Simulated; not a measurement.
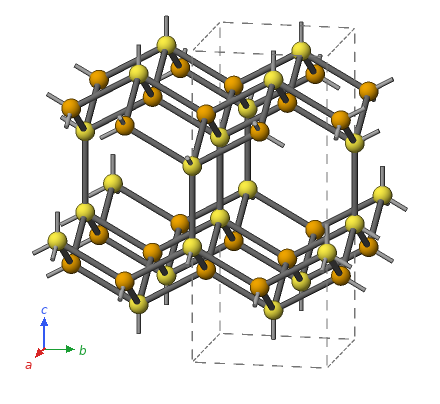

The picture shows a finite piece of the underlying net of a crystal structure, nodes on the atoms' positions. Nodes are coloured by topological kind. Edges to nodes outside the piece are drawn as stubs.

Describe the net.

A binodal (4,5)-connected, three-periodic net. It is the tcs net, known from the Cr-Si framework of the ThCr2Si2 type with its Si-Si bonds.

Give point symbol and coordination sequence of each kind of node.

4-connected node: 4^4.6^2, sequence 4, 12, 26, 40; 5-connected node: 4^4.6^6, sequence 5, 12, 24, 44.

The net was derived as follows. The compound is SrGe2Pd2 (space group I4/mmm, No. 139), taken as the geometry relaxed with DFT PBE, scalar-relativistic, plane waves, PAW. Bonds are taken as Ge–Ge below 3 Å and Ge–Pd below 2.9 Å; Sr is left out of the net, as the electropositive filling of the structure; no other contact counts. The graph is simplified in the usual way: terminal and isolated atoms are pruned, two-connected atoms become edges. Pd is a 4-connected node; Ge is a 5-connected node, in the ratio 1:1.

Time and hardware: the PBE cell relaxation behind this (5 atoms in its input) took 2.9 min (wall time) on one thread (processor not recorded). Launch command: `dft run input.yaml --threads 1 --pin off --max-ram 2560MiB --backend cpu --events-out ev --progress --plain --runs-dir out`. The program was a development build.
